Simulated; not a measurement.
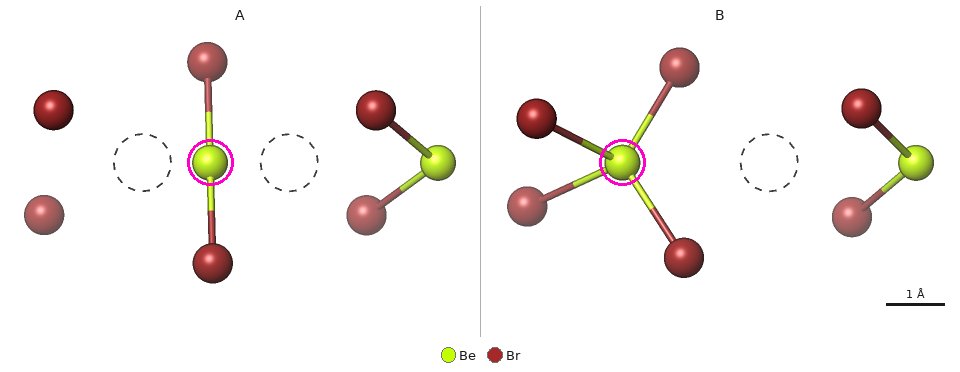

A vacancy jump of beryllium in BeBr2 (Ibam phase), in a cell of charge −2 (on a uniform background) with 23 atoms, whose images lie 7.8 Å apart. One frame is the relaxed vacancy; in the other the neighbouring Be atom (ringed) was set half-way along its jump of 2.75 Å and all atoms were relaxed in the symmetry of that start. Dashed circles mark empty sites. The picture is a ball-and-stick view of the slice 3.8 Å thick through the jump, out to 4.2 Å from its middle, seen across the jump.

These are results of an electronic-structure code, DFT PBE+D3(BJ), scalar-relativistic, plane waves, PAW, not measurements. Settings: plane-wave cutoff 420 eV; k-point mesh 4 × 4 × 2; occupations gaussian; smearing width 0.05 eV; no spin polarisation; atoms relaxed in a fixed cell; force threshold 0.02 eV/Å.

Q: Which frame is the half-way one, and how far apart are the two in energy?

A: Frame A is the half-way start after relaxation. It lies 0.69 eV above the relaxed vacancy. The atom stays half-way, on the straight line. The symmetry of the start was kept and can hold it there, so for a path with one hump at the middle this is the barrier or an upper bound to it. There it has 2 Br as nearest neighbours, the closest at 1.98 Å. The gap on the mesh is 3.82 eV with the relaxed vacancy and 4.12 eV half-way.

Limits of the set-up: the periodic images lie only 7.8 Å apart, so the values are limited by the cell's size; the cell is charged, on a uniform background, and energies carry no finite-size correction.

Run times: of two of the runs behind this (PBE+D3(BJ) relaxation; inputs of 23 atoms), the shorter took 1.9 min of wall time and the longer 2.4 min, on 4 threads of Arm Neoverse V1. Launch command: `dft run input.yaml --threads 4 --pin off --max-ram 9216MiB --backend cpu --events-out ev --progress --plain --runs-dir out`. The hosts were shared with other jobs. The program was a development build.
